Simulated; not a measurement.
# B: what the fields show

Input file:

```
crystal:
  lattice:
    - [1.7090010974, 0.0, 0.0]
    - [-0.8545005487, 1.4800383654, 0.0]
    - [0.0, 0.0, 14.0551717228]
  atoms:
    - { symbol: B, position: [0.0, 0.0, 0.0] }
    - { symbol: B, position: [0.3333333333, 0.6666666667, 0.25] }
    - { symbol: B, position: [0.0, 0.0, 0.5] }
    - { symbol: B, position: [0.6666666667, 0.3333333333, 0.75] }
basis:
  ecutwfc: 420
kpoints:
  mp_grid: { grid: [30, 30, 4] }
hamiltonian:
  xc: pbe
  dispersion: d3bj
scf:
  occupations: { method: gaussian, width: 0.1 }
output:
  forces: true
  stress: true
  eigenvalues: true
  write_density: true
  write_potential: true
  elf: true
  volumetric_format: npy
relax:
  adjacent_minimum: "off"
  f_tol: 0.01
  max_steps: 60
  cell: { stress_tol: 0.1 }
```

Run with:

```sh
dft run input.yaml --threads 1 --pin off --max-ram 2560MiB --backend cpu --events-out ev --progress --plain --runs-dir out
```

Below, planes, directions and counts refer to the conventional cell (a = 1.70 Å, b = 1.70 Å, c = 13.69 Å, α = 90.00°, β = 90.00°, γ = 120.00°).

The fields are those of the relaxed geometry.

Space group P6₃/mmc; a cell that goes back to a database of computed crystals (as listed there, or changed since), not necessarily the ambient phase.

These are results of DFT PBE+D3(BJ), scalar-relativistic, plane waves, PAW, not measurements.

In a PAW calculation such maps are meaningful between the atoms, not at the nuclei.

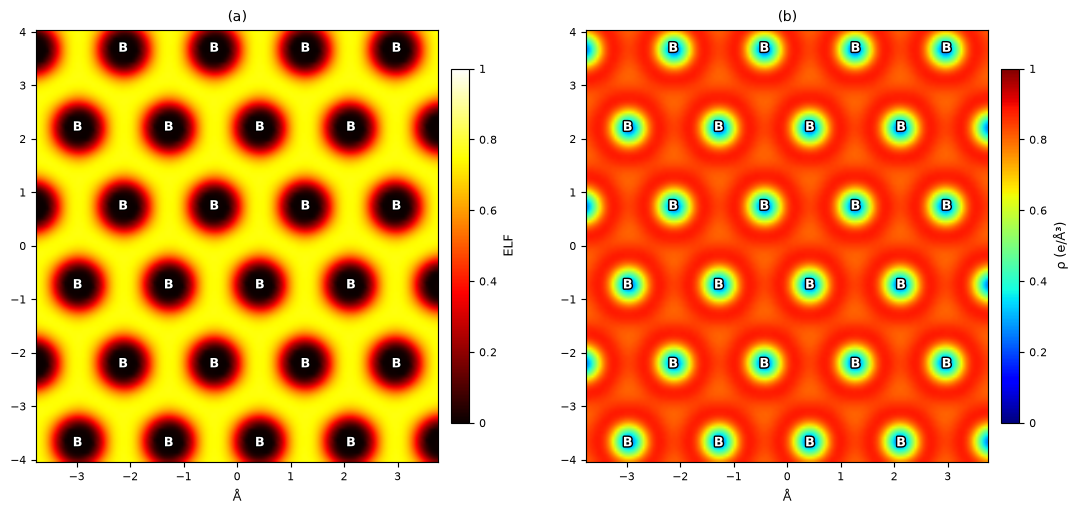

Figure 1. (a) ELF; (b) valence pseudo-density on the (001) plane of the conventional cell.

What does the map show?

- Atoms in the plane: B.
- B–B (1.70 Å): the density is about 0.84 e/Å³ at the midpoint; the ELF peaks at about 0.75 between the atoms.
- Between the atoms the lowest density in this plane is 0.8 e/Å³.

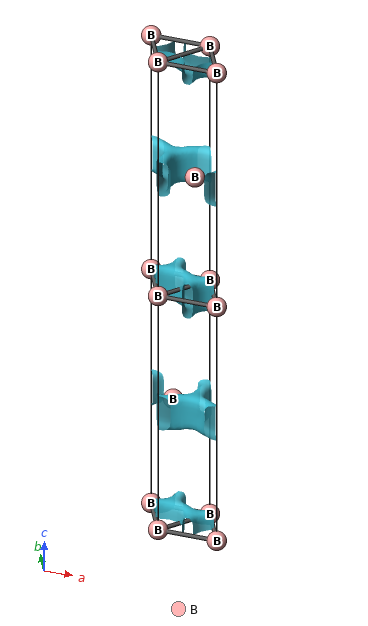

Figure 2. Isosurface of the electron localisation function at 0.7 (cyan), seen at an oblique angle. Core shells and regions of very low density are left out. Sticks mark near contacts.

Where are the electrons localised?

At this value the surface marks out sheets that run through the cell in two directions, counted in one cell of 4 atoms. Any copies at cell faces, edges or corners count once. There are no localised bonds or lone pairs at this value.

Metal or insulator at this level of theory?

It is metallic or semimetallic at this level of theory: no gap opens.

Run time: the PBE+D3(BJ) cell relaxation behind this (4 atoms in its input) took 14 s on one thread of AMD EPYC 9R45 (Zen 5), with a peak memory of 0.46 GiB. The host was shared, and the program was a development build.
